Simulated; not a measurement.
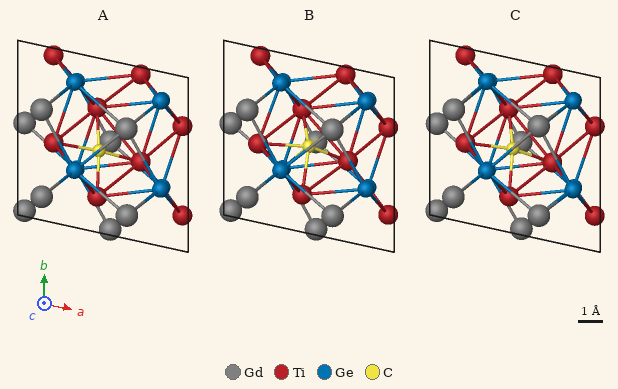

3 geometries from one relaxation of a defect cell of composition Gd₈Ti₈Ge₈C, in shuffled order. A ball-and-stick model of the cell of the calculation (origin shifted), seen along the c axis.

Atoms near the defect were shaken at random by about 0.05 Å in each direction, so part of the fall in energy undoes that.

Level of theory: DFT PBEsol, scalar-relativistic, plane waves, PAW. (plane-wave cutoff 420 eV; k-point mesh 3 × 3 × 3; occupations gaussian; smearing width 0.05 eV; collinear spin; atoms relaxed in a fixed cell; force threshold 0.03 eV/Å; at most 40 steps)

### Put them in the order of the run, from the start to the converged end.

B, C, A. They are steps 0, 1, 4, at +0.624 eV per cell of the calculation, +0.226 eV per cell of the calculation relative to the last. The energy falls by 0.624 eV per cell of the calculation in 4 geometry steps. Largest force component: 2.3 eV/Å at the start, 0.016 eV/Å at the end. The atom that moves furthest is the C atom (0.29 Å roughly along [−2 −3 −3]). Largest moves by element: C 0.29 Å, Gd 0.11 Å, Ti 0.10 Å, Ge 0.04 Å. The cell stays as it was. Some distances before and after: C–Ge 2.277 → 2.041 Å, C–Gd 2.266 → 2.467 Å, C–Ti 2.187 → 2.055 Å, Gd–Ti 3.457 → 3.332 Å. Bond angles that change, for instance: Ti–C–Ti 153.8° → 171.1°, Ti–C–Ti 155.1° → 171.0°, Gd–C–Ti 108.1° → 94.5°. The run took 10 min on 8 threads of Arm Neoverse V2 (shared host), peak memory 6.2 GiB.

Limits of the set-up: the periodic images lie only 8.0 Å apart, so the values are limited by the cell's size.
